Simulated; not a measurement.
Consider Al3Pt2.

Input

```
crystal:
  lattice:
    - [4.241754216, 0.0, 0.0]
    - [-2.120877108, 3.6734669076, 0.0]
    - [0.0, 0.0, 5.23156127]
  atoms:
    - { symbol: Al, position: [0.0, 0.0, 0.0] }
    - { symbol: Al, position: [0.3333333333, 0.6666666667, 0.6469027884] }
    - { symbol: Al, position: [0.6666666667, 0.3333333333, 0.3530972116] }
    - { symbol: Pt, position: [0.3333333333, 0.6666666667, 0.1668829328] }
    - { symbol: Pt, position: [0.6666666667, 0.3333333333, 0.8331170672] }
basis:
  ecutwfc: 500
kpoints:
  mp_grid: { grid: [12, 12, 8] }
hamiltonian:
  xc: r2scan
scf:
  occupations: { method: gaussian, width: 0.1 }
output:
  forces: true
  stress: true
  eigenvalues: true
  write_density: true
  write_potential: true
  elf: true
  volumetric_format: npy
relax:
  adjacent_minimum: "off"
  f_tol: 0.005
  max_steps: 50
  cell: { stress_tol: 0.05 }
```

Command:

```sh
dft run input.yaml --threads 2 --pin off --max-ram 5120MiB --backend cpu --events-out ev --progress --plain --runs-dir out
```

Below, planes, directions and counts refer to the conventional cell (a = 4.21 Å, b = 4.21 Å, c = 5.19 Å, α = 90.00°, β = 90.00°, γ = 120.00°).

The fields are those of the relaxed geometry.

Space group P-3m1; a cell that goes back to a database of computed crystals (as listed there, or changed since), not necessarily the ambient phase; computed without spin polarisation.

Method: DFT r2SCAN, scalar-relativistic, plane waves, PAW.

**What will maps of the valence pseudo-density and electron localisation function show?**

Al–Pt (2.50 Å): ρ is about 0.51 e/Å³ halfway; the ELF is about 0.50 at the midpoint.
Al–Pt (2.58 Å): the density is about 0.41 e/Å³ at the midpoint; the ELF is about 0.45 at the midpoint.

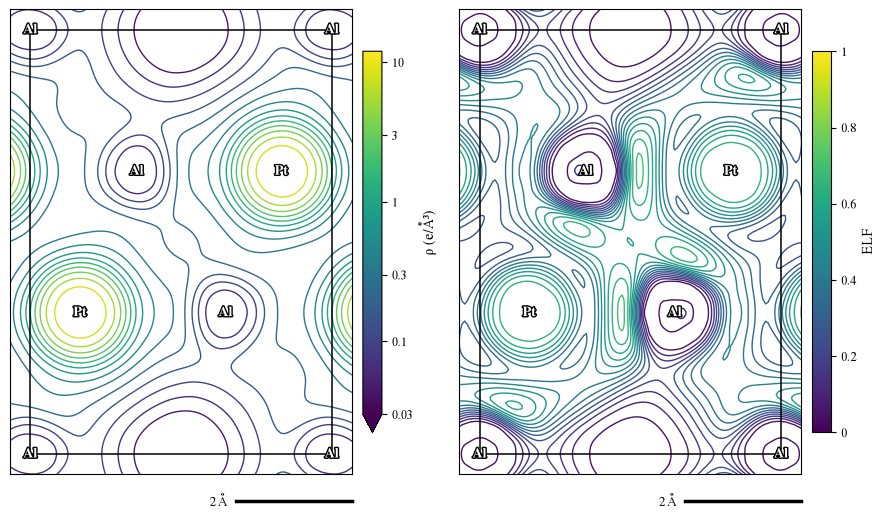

Computed valence pseudo-density and electron localisation function on the (110) plane of the conventional cell, in this order. 

The density is the valence pseudo-density of a PAW calculation; it isn't the true density close to the nuclei.

The r2SCAN cell relaxation behind this (5 atoms in its input) took 60 s (wall time) on 2 threads of Intel Xeon Platinum 8488C (Sapphire Rapids), with a peak memory of 0.8 GiB. The host was shared, so the time is rough. The program was a development build.
